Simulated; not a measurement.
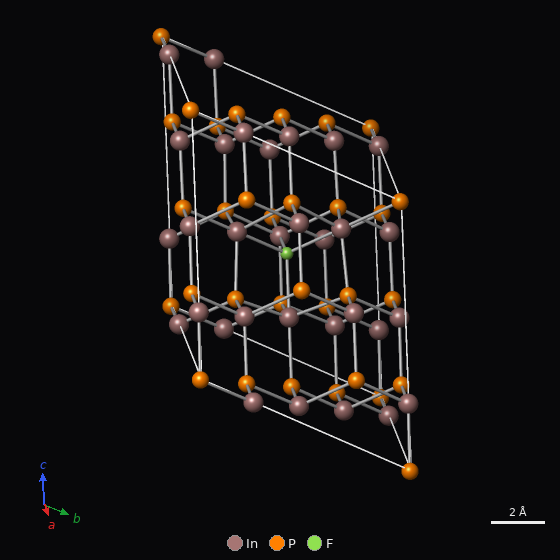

Shown here is a ball-and-stick view of the crystal, taken from a general direction. The lines enclose the supercell; boundary atoms appear with their images. The host is InP, in a cell of 32 sites, and the cell carries a charge of -1.

**What imperfection does the supercell contain?**

An interstitial fluorine atom. It is bonded to four In in a tetrahedral arrangement at about 2.5 Å.

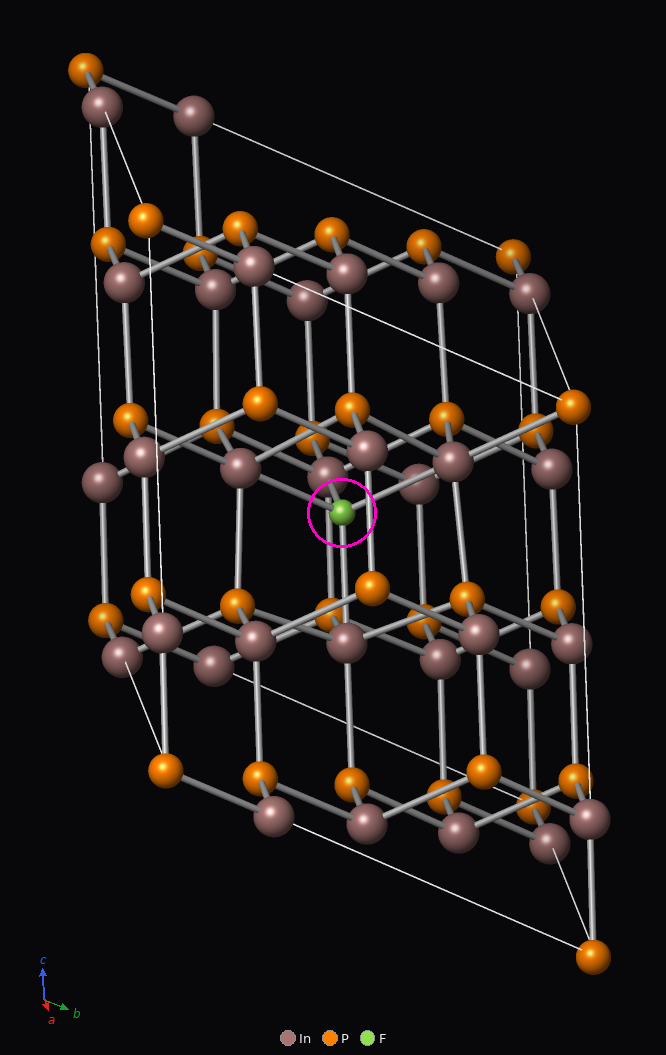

The same cell with a ring at the defect's site.

The atoms were relaxed in the host's cell with the program, DFT PBE, scalar-relativistic, plane waves, PAW.

Cost: a run of the PBE relaxation behind this (33 atoms in its input) took 39 s of wall time on 4 threads of Arm Neoverse V1, with a peak memory of 1.8 GiB. The machine was shared with other jobs. The program was a development build.
